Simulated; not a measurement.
# Geometry relaxation, with input and output: ZrN (part 2 of 2)

The same run, continued: ZrN (2 atoms in the cell); DFT PBE, scalar-relativistic, plane waves, PAW, no spin polarisation; cutoff 420 eV, 16×16×16 k-mesh, Fermi–Dirac smearing of 0.15 eV. The structure derives from an entry of the Crystallography Open Database. It belongs to a series of runs on one base structure; here: cell and atoms relaxed tightly for response.

Geometry of the input (Å; fractional positions):
```
0.0000  2.2973  2.2973
2.2973  0.0000  2.2973
2.2973  2.2973  0.0000
Zr 0.0000  0.0000  0.0000
N  0.5000  0.5000  0.5000
```

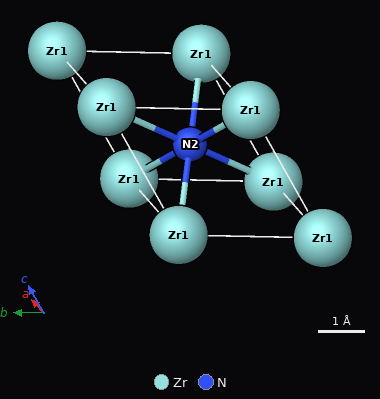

Fig. 1: The geometry at step 1 of the log (ball-and-stick view of the cell of the calculation, seen at an oblique angle; atoms are numbered from 1 in the order of the input).

The program's output, continued:
```
relax step   2: F+E_penalty+E_count = -4571.33564518 eV  Δ(F+E_penalty+E_count) = +5.707e-5 eV  max|allowed force component| = 4.306e-30 eV/Å  Δτ_max = 0.0000 Å  P = -0.112 GPa  Ω = 24.277 Å³  energy of the carried Pulay correction = -6.235e-5 eV  (6 SCF iters, accepted)
Crystal: 2 atoms, lattice volume = 24.266 Å³
iter 1 solved again at ethr=7.63e-9 eV; its pass at ethr=3.10e-3 eV (dr2=1.30e-6 eV) is discarded
SCF iter   1: F=—  HF=-4571.335676 eV  |F-HF|=—  |Δ(HF+E_count)|=         —  Δρ=6.65e-5  dr2=1.19e-6  ethr=7.63e-9  ⟨swp⟩=1.2  Hψ=10257  notcnv=0
preconditioner: auto → none  [metal: Δε(μ)=0.014 eV  Ē_g=18.809 eV  σ=0.150 eV  W_gap=0.02  n_scr=8 (ndim 8)  ℏωp=29.2 eV  f_vac=0.000  D(μ)=0.65/eV (n_scr^D=0)]
SCF iter   2: F=—  HF=-4571.335673 eV  |F-HF|=—  |Δ(HF+E_count)|=   2.88e-6  Δρ=1.72e-5  dr2=9.87e-8  ethr=7.02e-9  ⟨swp⟩=2.1  Hψ=2193  notcnv=0
iter 3 did not close the SCF: its close was put off for the readings that it lacked (scf_convergence_deferred on its scf_iter line)
SCF iter   3: F=-4571.335673 eV  HF=-4571.335673 eV  |F-HF|=8.10e-10  |Δ(HF+E_count)|=   2.08e-8  Δρ=3.03e-6  dr2=1.99e-9  ethr=5.81e-10  ⟨swp⟩=2.1  Hψ=2214  notcnv=0
iter 4 did not close the SCF: its close was put off for the readings that it lacked (scf_convergence_deferred on its scf_iter line)
SCF iter   4: F=-4571.335673 eV  HF=-4571.335673 eV  |F-HF|=7.28e-12  |Δ(HF+E_count)|=  1.05e-10  Δρ=4.47e-7  dr2=2.43e-11  ethr=1.17e-11  ⟨swp⟩=2.3  Hψ=2754  notcnv=0
iter 5 did not close the SCF: its close was put off for the readings that it lacked (scf_convergence_deferred on its scf_iter line)
SCF iter   5: F=-4571.335673 eV  HF=-4571.335673 eV  |F-HF|=0.00e0  |Δ(HF+E_count)|=  8.19e-12  Δρ=3.56e-8  dr2=1.15e-13  ethr=1.00e-12  ⟨swp⟩=1.0  Hψ=1886  notcnv=0
SCF iter   6: F=-4571.335673 eV  HF=-4571.335673 eV  |F-HF|=9.09e-13  |Δ(HF+E_count)|=  2.73e-12  Δρ=5.31e-9  dr2=1.35e-15  ethr=1.00e-12  ⟨swp⟩=3.1  Hψ=6669  notcnv=0
SCF 3 converged in 6 iterations: F = -4571.335673 eV  dr2 = 1.35e-15
relax step   3: F+E_penalty+E_count = -4571.33567335 eV  Δ(F+E_penalty+E_count) = -2.817e-5 eV  max|allowed force component| = 2.472e-29 eV/Å  Δτ_max = 0.0000 Å  P = -0.000 GPa  Ω = 24.266 Å³  energy of the carried Pulay correction = -3.792e-5 eV  (6 SCF iters, accepted)
Initial wavefunctions: pseudopotential atomic-orbital guess (no wavefunctions were taken with the density)
iter 1 solved again at ethr=3.08e-8 eV; its pass at ethr=3.10e-3 eV (dr2=5.23e-6 eV) is discarded
SCF iter   1: F=—  HF=-4571.335726 eV  |F-HF|=—  |Δ(HF+E_count)|=         —  Δρ=4.47e-6  dr2=8.11e-10  ethr=3.08e-8  ⟨swp⟩=3.2  Hψ=14889  notcnv=0
SCF iter   2: F=—  HF=-4571.335723 eV  |F-HF|=—  |Δ(HF+E_count)|=   2.97e-6  Δρ=2.04e-6  dr2=1.33e-10  ethr=4.77e-12  ⟨swp⟩=2.9  Hψ=3743  notcnv=0
SCF iter   3: F=—  HF=-4571.335723 eV  |F-HF|=—  |Δ(HF+E_count)|=  4.10e-10  Δρ=4.43e-7  dr2=9.68e-12  ethr=7.81e-13 (applied; sched 1.00e-12)  ⟨swp⟩=2.0  Hψ=3005  notcnv=0
iter 4 did not close the SCF: its close was put off for the readings that it lacked (scf_convergence_deferred on its scf_iter line)
SCF iter   4: F=-4571.335723 eV  HF=-4571.335723 eV  |F-HF|=9.09e-13  |Δ(HF+E_count)|=  1.91e-11  Δρ=1.09e-7  dr2=6.78e-13  ethr=5.70e-14 (applied; sched 1.00e-12)  ⟨swp⟩=2.1  Hψ=2641  notcnv=0
iter 5 did not close the SCF: its close was put off for the readings that it lacked (scf_convergence_deferred on its scf_iter line)
SCF iter   5: F=-4571.335723 eV  HF=-4571.335723 eV  |F-HF|=9.09e-13  |Δ(HF+E_count)|=  9.09e-13  Δρ=6.86e-9  dr2=8.54e-15  ethr=4.71e-15 (applied; sched 1.00e-12)  ⟨swp⟩=2.6  Hψ=3025  notcnv=0
iter 6 did not close the SCF: its close was put off for the readings that it lacked (scf_convergence_deferred on its scf_iter line)
SCF iter   6: F=-4571.335723 eV  HF=-4571.335723 eV  |F-HF|=9.09e-13  |Δ(HF+E_count)|=  9.09e-13  Δρ=2.26e-9  dr2=4.48e-16  ethr=4.71e-15 (applied; sched 1.00e-12)  ⟨swp⟩=1.0  Hψ=1885  notcnv=0
iter 7 did not close the SCF: its close was put off for the readings that it lacked (scf_convergence_deferred on its scf_iter line)
SCF iter   7: F=-4571.335723 eV  HF=-4571.335723 eV  |F-HF|=9.09e-13  |Δ(HF+E_count)|=  9.09e-13  Δρ=5.74e-10  dr2=2.88e-17  ethr=4.71e-15 (applied; sched 1.00e-12)  ⟨swp⟩=1.0  Hψ=1885  notcnv=0
SCF iter   8: F=-4571.335723 eV  HF=-4571.335723 eV  |F-HF|=3.64e-12  |Δ(HF+E_count)|=  1.82e-12  Δρ=1.12e-10  dr2=1.97e-18  ethr=1.00e-12  ⟨swp⟩=1.0  Hψ=4357  notcnv=0
SCF 4 converged in 8 iterations: F = -4571.335723 eV  dr2 = 1.97e-18
relax step   4: F+E_penalty+E_count = -4571.33572265 eV  Δ(F+E_penalty+E_count) = -4.930e-5 eV  max|allowed force component| = 2.630e-29 eV/Å  Δτ_max = 0.0000 Å  P = +0.002 GPa  Ω = 24.266 Å³  stress off target by 2.27e-3 GPa  SCF on the basis re-selected at this cell (its energy is not comparable with the rows above)  (8 SCF iters)
basis re-selected at this cell: Δ(F+E_penalty+E_count) = -4.930e-5 eV, ΔP = +0.002 GPa vs the last step (what re-selecting the basis moved, of the pressure what is left beyond the Pulay correction that the steps carried, after the strain that the cell walked since its last selection, with what the two solves' SCF thresholds leave and, on support functions, any second-order correction that the steps lacked; it is no measure of the basis error at this ecutwfc). This SCF's stress stands 2.27e-3 GPa from its target on what of the cell is left free (relax.cell.stress_tol is 1.00e-2 GPa) and its largest allowed force component is 2.63e-29 eV/Å (relax.f_tol is 1.00e-3 eV/Å): within both
SCF converged after 8 iterations
Free energy (F): -4571.335723 eV
Harris-Foulkes:  -4571.335723 eV  (|F-HF|=3.64e-12)
Internal energy: -4571.287136 eV  (E = F + TS)
E sigma→0 (E₀):  -4571.311429 eV
Entropy (-TS):   -0.048587 eV (-24.294 meV/atom)
Fermi energy:    17.552691 eV
--- Per-component energies (eV) ---
  E_band       = -28.131445
  E_kinetic    = 467.135146
  E_local      = -626.946115  (includes V_loc(G=0)·N_el)
  E_nonlocal   = 123.155479
  E_hartree    = 188.692095
  E_xc         = -224.154047
  E_vxc        = -270.593518  (∫ρ·V_xc dr)
  E_paw        = -3080.404301  (= ΣΔE_a)
  E_vpaw       = -98.266744  (= ΣTr[D̂ρ^β])
  E_aug_tail   = 0.000118  (compensation charges beyond the density's cutoff)
  E_ewald      = -1418.765509
  E_smearing   = -0.048587  (= −TS)
  E_closure    = 0.000000  (closes the sum)
  Σ components = -4571.335723   (vs F -4571.335723, Δ=0.00e0)
--- Forces (eV/Å), atoms counted from 1 ---
  atom   1  Zr    -0.00000000     0.00000000    -0.00000000
  atom   2  N      0.00000000     0.00000000    -0.00000000
  max |Σ_I F_I| component: 4.44e-29 eV/Å
--- Stress (GPa, compression-positive) ---
        0.002269      -0.000000      -0.000000
       -0.000000       0.002269      -0.000000
       -0.000000      -0.000000       0.002269
  P = ⅓ Tr σ = 0.0023 GPa (0.023 kbar)
--- Band table (eV; the first three rows and the last of 145) ---
  k-point 0: bands = ["-32.0533", "-9.6829", "-9.6829", "-9.6829", "1.2990", "14.9034", "14.9034", "14.9034", "17.1545", "17.1545", "17.1545", "19.1188", "19.1188"]
  k-point 1: bands = ["-32.0482", "-9.7311", "-9.6864", "-9.6864", "1.3777", "14.5565", "14.6687", "14.6687", "17.2751", "17.2751", "17.2767", "19.4107", "19.4107"]
  k-point 2: bands = ["-32.0335", "-9.8656", "-9.6965", "-9.6965", "1.6018", "13.7720", "14.1388", "14.1388", "17.5099", "17.5861", "17.5861", "20.1570", "20.1570"]
  k-point 144: bands = ["-31.8716", "-10.3136", "-10.3136", "-10.0920", "2.4232", "12.1444", "12.8142", "12.8142", "18.5624", "18.5624", "22.0416", "22.1048", "23.4096"]
--- Relaxed structure (3 steps of the walk, 3 accepted, 1 SCFs on fresh bases) ---
  F+E_penalty+E_count = -4571.33572265 eV   max|allowed force component| = 2.630e-29 eV/Å   (the final SCF, on the basis selected at the relaxed cell)
  cell:  # Å, volume = 24.2659 Å³
    - [-1.2865814383061363e-33, 2.297852891193431, 2.297852891193431]
    - [2.297852891193431, -1.4776578895397208e-33, 2.297852891193431]
    - [2.297852891193431, 2.297852891193431, -1.0318128366613568e-33]
  atoms:
    - { symbol: Zr, position: [-2.4451453412601134e-35, 1.309899289960309e-35, 1.3098992899599814e-35] }
    - { symbol: N, position: [0.49999999999999994, 0.49999999999999994, 0.49999999999999994] }
```

Trajectory as extended XYZ (Å, eV, eV/Å), 4 frames, from step=1 to step=4:
```
2
Lattice="0.0000 2.2973 2.2973 2.2973 0.0000 2.2973 2.2973 2.2973 0.0000" Properties=species:S:1:pos:R:3:forces:R:3 step=1 energy=-4571.33570 pressure_GPa=0.17
Zr    0.0000    0.0000    0.0000    0.0000   0.0000   0.0000
N     2.2973    2.2973    2.2973    0.0000   0.0000   0.0000
2
Lattice="0.0000 2.2982 2.2982 2.2982 0.0000 2.2982 2.2982 2.2982 0.0000" Properties=species:S:1:pos:R:3:forces:R:3 step=2 energy=-4571.33565 pressure_GPa=-0.11
Zr    0.0000    0.0000    0.0000    0.0000   0.0000   0.0000
N     2.2982    2.2982    2.2982    0.0000   0.0000   0.0000
2
Lattice="0.0000 2.2979 2.2979 2.2979 0.0000 2.2979 2.2979 2.2979 0.0000" Properties=species:S:1:pos:R:3:forces:R:3 step=3 energy=-4571.33567 pressure_GPa=-0.00
Zr    0.0000    0.0000    0.0000    0.0000   0.0000   0.0000
N     2.2979    2.2979    2.2979    0.0000   0.0000   0.0000
2
Lattice="0.0000 2.2979 2.2979 2.2979 0.0000 2.2979 2.2979 2.2979 0.0000" Properties=species:S:1:pos:R:3:forces:R:3 step=4 energy=-4571.33572 pressure_GPa=0.00
Zr    0.0000    0.0000    0.0000    0.0000   0.0000   0.0000
N     2.2979    2.2979    2.2979    0.0000   0.0000   0.0000
```

Results in brief:

| quantity | value |
| --- | --- |
| outcome | converged |
| space group (tolerance 0.01 Å) | Fm-3m (225) |
| electrons treated | 17 |
| free energy | −4571.3357 eV |
| Fermi energy | 17.553 eV |
| gap on the k-point mesh | none (metallic) |
| pressure | 0.00 GPa |
| final volume | 24.27 Å³ |
| largest force (length of the vector) at the end | under 0.001 eV/Å |
| final cell | a = 3.250 Å, b = 3.250 Å, c = 3.250 Å, α = 60.00°, β = 60.00°, γ = 60.00° |
| hardware | 1 thread of Intel Xeon @ 2.50GHz (Skylake/Cascade Lake), 189 GiB of memory available, shared host |
| wall time | 39 s |
| peak memory | 0.37 GiB |

Remarks:

Results are sensitive to the k-point mesh. The cell holds an odd number of electrons but the run has no spin polarisation.
